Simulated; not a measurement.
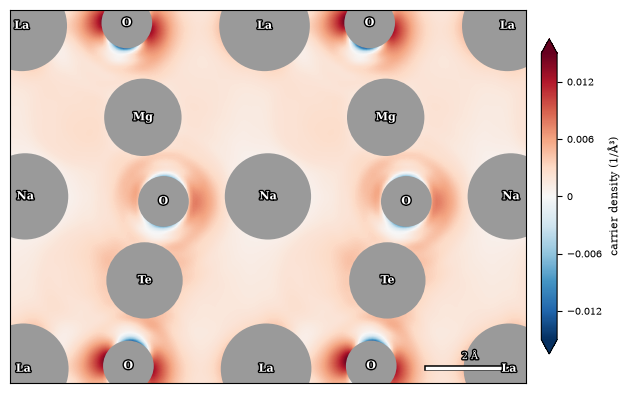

Figure 1: NaLaMgTeO6. Where the hole sits when 1 electron is taken from the 20-atom cell of the calculation (uniform compensating background, atoms fixed); the change of density for each carrier, counted positive where the carrier is: a map on the (010) plane of the conventional cell, with grey discs over the atomic cores. Cores are masked to 1.0 Å (Na), 1.0 Å (La), 0.9 Å (Mg), 0.9 Å (Te) and 0.6 Å (O).

Space group P2_1/m. The cell comes from a database of computed structures, not from a measurement.

Method: DFT PBE, scalar-relativistic, plane waves, PAW.

In a PAW calculation such maps are meaningful between the atoms, not at the nuclei.

On which atoms does the carrier sit?

Answer. Summed over atomic cells sized by the Bader volumes, the hole divides as O about 80 %, La about 10 %, Te little, Na little and Mg little; the most favoured element is O, which fills 70 % of the volume.
- Over the whole cell, outside the cores, it is densest at the edge of the masked core of O.
- The counter-flow of charge adds up to under 0.1 e for each carrier.
- These are shares of the net change, screening included; the states that take the carrier can be more concentrated.

Run times: 120 s (hole) and 2 min (base cell), on 4 threads of Arm Neoverse N1, with other jobs on the host.
